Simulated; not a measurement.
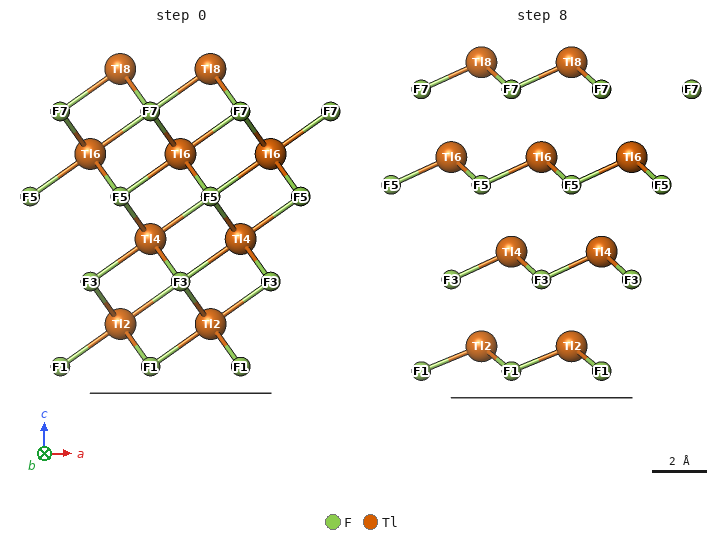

The structure of a slab of composition TlF (cut from the I4/mmm phase) before (left) and after (right) a relaxation, at one scale.

A ball-and-stick model of the 2 × 2 repeat of the cell, outlined in the plane, without the vacuum, seen along the b axis.

The slab is the (1 0 1) face of TlF.

The calculation used an electronic-structure code, DFT PBEsol, scalar-relativistic, plane waves, PAW. (plane-wave cutoff 420 eV; k-point mesh 9 × 9 × 1; occupations gaussian; smearing width 0.05 eV; no spin polarisation; dipole correction; atoms relaxed in a fixed cell; force threshold 0.02 eV/Å; at most 60 steps)

Summarise the run.

The largest moves relative to the layer's centre, 0.84 Å, are those of Tl2 and F7. Tl2 goes along the normal (−c). Largest moves by element: Tl 0.84 Å, F 0.83 Å. The lattice vectors keep their values. Some distances before and after: Tl6–F7 2.762 → 3.395 Å, Tl2–F3 2.762 → 3.372 Å, F1–Tl2 2.767 → 2.440 Å, F5–Tl6 2.767 → 2.485 Å. Over 7 accepted moves (8 points after the start) the energy falls by 1.221 eV per cell of the calculation. The largest force component goes from 1.8 to 0.004 eV/Å. The line search rejected the trial step at point 7 of the run, counted from 0. The run took 2.7 min on 2 threads of Intel(R) Xeon(R) Platinum 8488C (Sapphire Rapids) (shared host), peak memory 0.8 GiB.
